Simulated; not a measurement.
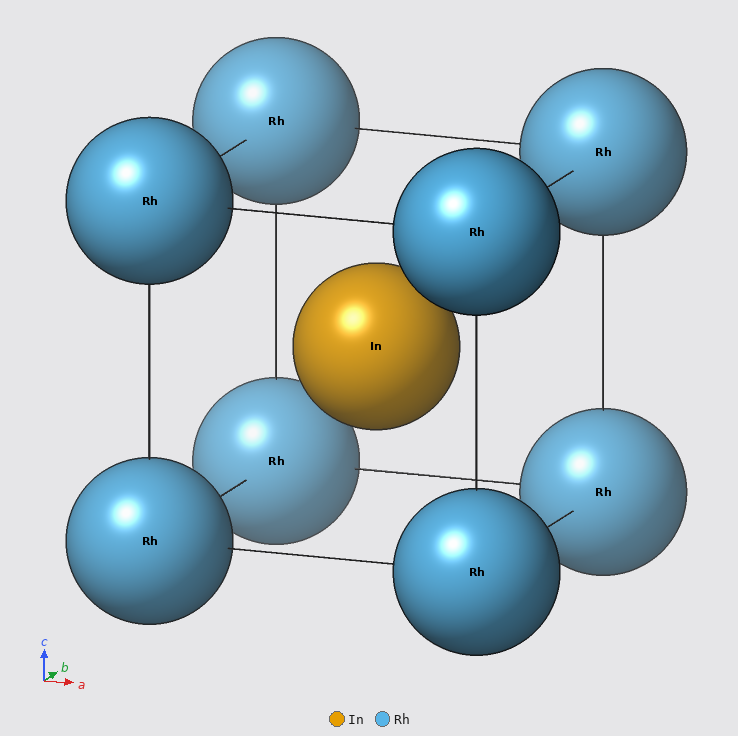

A spheres-only rendering, viewed slightly off an axis. The conventional unit cell is drawn as a box.

InRh, caesium chloride (CsCl, B2) type, space group Pm-3m (No. 221), a = 3.237 Å, b = 3.237 Å, c = 3.237 Å, α = 90.00°, β = 90.00°, γ = 90.00°. The model was built from a structure as deposited in the Crystallography Open Database. Earlier steps of the study may have refined or changed the cell and positions. A calculation with the program used it as input.

This one geometry was computed with an electronic-structure code (DFT, plane waves, PAW) at four levels of theory: PBE with spin-orbit coupling, r2SCAN, PBE and LDA.

Which level gives the highest pressure at this volume, and what does that say about its equilibrium volume?

Answer. Highest: PBE with spin-orbit coupling (0.0 GPa) and PBE (0.0 GPa), which points to the largest equilibrium volume. Lowest, with the smallest volume: LDA (-11.3 GPa). Levels within 0.5 GPa of each other can't be told apart.

How does the band gap change with the level of theory?

Answer. All levels give a metal.

Collect the results in a table.

Answer.
| level | cutoff (eV) | k-mesh of the run's cell | gap (eV) | pressure (GPa) |
| --- | --- | --- | --- | --- |
| PBE with spin-orbit coupling | 420 | 14×14×14 | metal | 0.0 |
| r2SCAN | 500 | 14×14×14 | metal | -4.9 |
| PBE | 420 | 14×14×14 | metal | 0.0 |
| LDA | 420 | 14×14×14 | metal | -11.3 |

Gaps are taken on the k-mesh, the band path or extra points of each run.

Wall-clock times with 2 atoms in the input: LDA single point, 20 s; PBE single point, 21 s; r2SCAN single point, 31 s; PBE single point with spin-orbit coupling, 47 s. They ran on one thread of Arm Neoverse V2. Launch command: `dft run input.yaml --threads 1 --pin off --max-ram 2560MiB --backend cpu --events-out ev --progress --plain --runs-dir out`. The times give a sense of scale, and aren't a controlled comparison. The hosts were shared with other jobs. The program was a development build.
